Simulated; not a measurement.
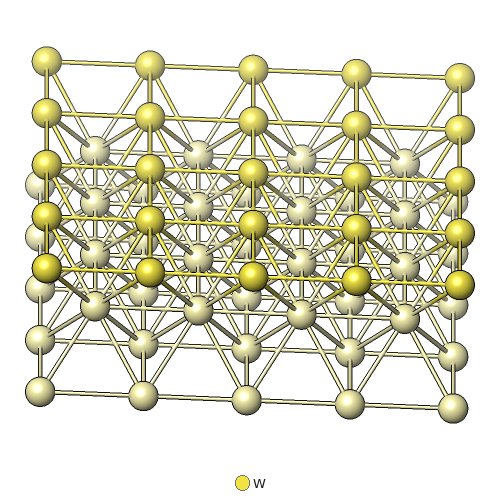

The system is Cl on a W(100) slab cut from the Fm-3m phase, its upper half relaxed before the scan (12 atoms of substrate and one adsorbate in a 2 × 2 cell); the picture shows it without the atoms that are moved over the map. 
- Cl is moved over the surface cell; relaxed at each place: the height of the adsorbate's atoms; substrate rigid; the origin of the map has the adsorbate above W9.
- Places are given modulo a cell vector. The map is drawn in real space over the plane of the surface.
- The scan uses a 6 × 6 grid; 10 points were computed and 26 follow by symmetry.
- Places are given in fractions of the 1 × 1 surface cell.
- All energies are given in eV relative to the lowest grid point.
- Level of theory: DFT PBE, scalar-relativistic, plane waves, PAW. Settings: cutoff 420 eV, k-mesh 5×5×1, gaussian smearing 0.1 eV, no spin polarisation.

Range: position of Cl13 along the first surface vector from 0.000 to 0.833; position of Cl13 along the second surface vector from 0.000 to 0.833.

Predict the map.

Answer. The lowest grid point is at a fourfold hollow over a second-layer W atom, (3/6, 3/6) of the cell vectors. The highest grid point, the top site over a surface W atom, (0/6, 0/6) of the cell vectors, lies 0.555 eV above the lowest. On the interpolated surface the easiest way out of the lowest well to its copy in the next cell or period passes a barrier of about 0.092 eV. At the lowest point the adsorbate has 4 W at 2.64 Å as nearest neighbours, at the highest 1 W at 2.33 Å. Its relaxed height above the top atom is 1.70 Å at the lowest and 2.33 Å at the highest point.

```csv
"second ↓, first →",0/6,1/6,2/6,3/6,4/6,5/6
5/6,0.506,0.465,0.287,0.090,0.287,0.465
4/6,0.307,0.287,0.184,0.062,0.184,0.287
3/6,0.091,0.090,0.062,0.000,0.062,0.090
2/6,0.307,0.287,0.184,0.062,0.184,0.287
1/6,0.506,0.465,0.287,0.090,0.287,0.465
0/6,0.555,0.506,0.307,0.091,0.307,0.506
```

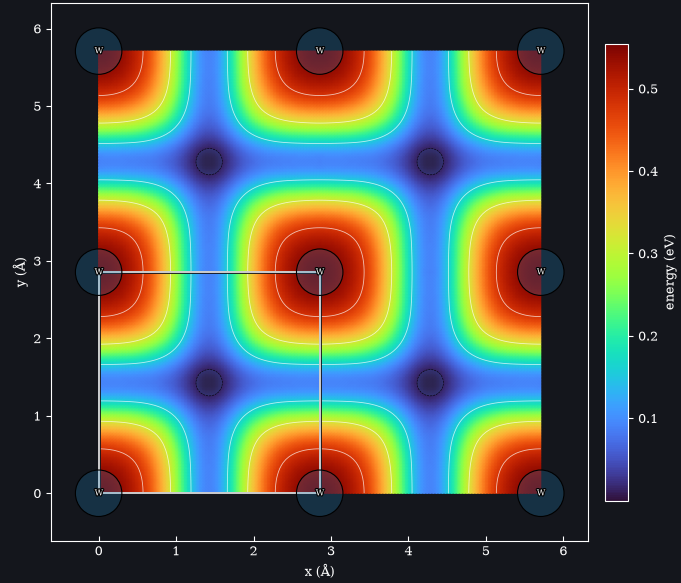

The picture shows a smooth colour map with a few white contour lines, labelled circles for the atoms of the top layer and small ones for the second layer, the outline of one cell of the 2 × 2 shown. Between grid points the surface is interpolated.

Each point was launched as `dft run input.yaml --threads 4 --pin off --max-ram 12288MiB --backend cpu --events-out ev --progress --plain --runs-dir out`. The whole map (10 points run) took 6.8 min on 4 threads of Arm Neoverse V2, on a shared host.

PAW datasets: the set soft_1.
